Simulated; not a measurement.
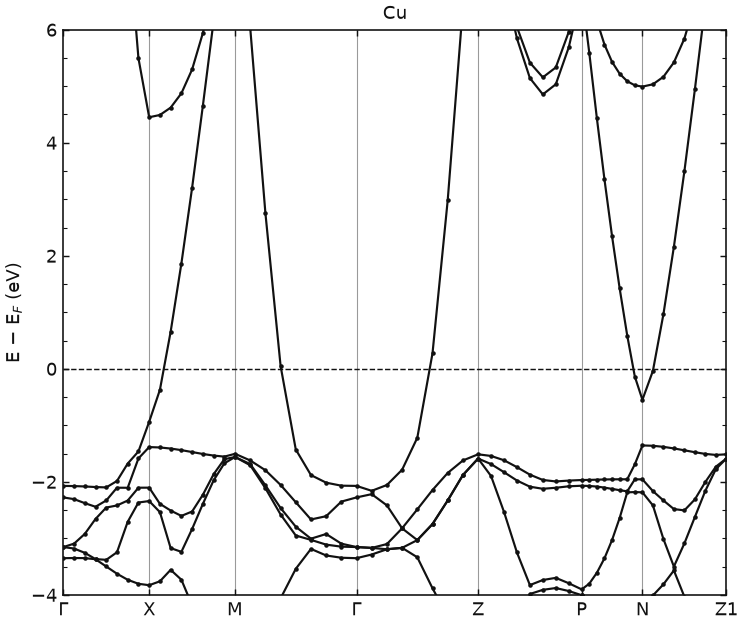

Band structure. Energies are counted from the Fermi level. The path runs straight from each named point to the next.

Which Bravais lattice do the labels of the path belong to?

A body-centred tetragonal lattice: the path Γ–X–M–Γ–Z–P–N–Z1 runs through the special points of its Brillouin zone.

System: Cu, space group I4/mmm, 1 atom in the primitive cell.

Space group I4/mmm (No. 139). a = 2.886 Å, b = 2.886 Å, c = 2.752 Å, α = 90.00°, β = 90.00°, γ = 90.00°
```tsv
atom	site	symmetry	x	y	z
Cu	2a	4/mmm	0.0000	0.0000	0.0000
```

Computed with an electronic-structure code: r2SCAN, all-electron LAPW, no spin polarisation, no spin-orbit coupling, 13×13×13 k mesh, Fermi-Dirac smearing of 0.05 eV.

Is there a gap at the Fermi level?

A metal: 1 band crosses the Fermi level along this path.

On which lines of the path do bands cross the Fermi level?

Bands cross the Fermi level on X–M, M–Γ, Γ–Z, P–N and N–Z1, and not on Γ–X and Z–P.

This isn't the form of Cu at room conditions, which is fcc. Bands are joined in order of energy, so crossings between the computed points show as kinks or gaps. In reduced coordinates of the cell that was run, X is (0, 0, 0.5), M is (−0.5, 0.5, 0.5), Z is (0.477, 0.477, −0.477), P is (0.25, 0.25, 0.25), N is (0, 0.5, 0) and Z1 is (−0.477, 0.523, 0.477).

Run time: the r2SCAN band structure behind this needed 5.7 s of wall time on one thread of AMD EPYC 9R45 (Zen 5), with a peak memory of 0.43 GiB. The command was `dft run input.yaml --threads 1 --pin off --max-ram 3072MiB --backend cpu --events-out ev --progress --plain --runs-dir out`. The host was shared, and the program was a development build.
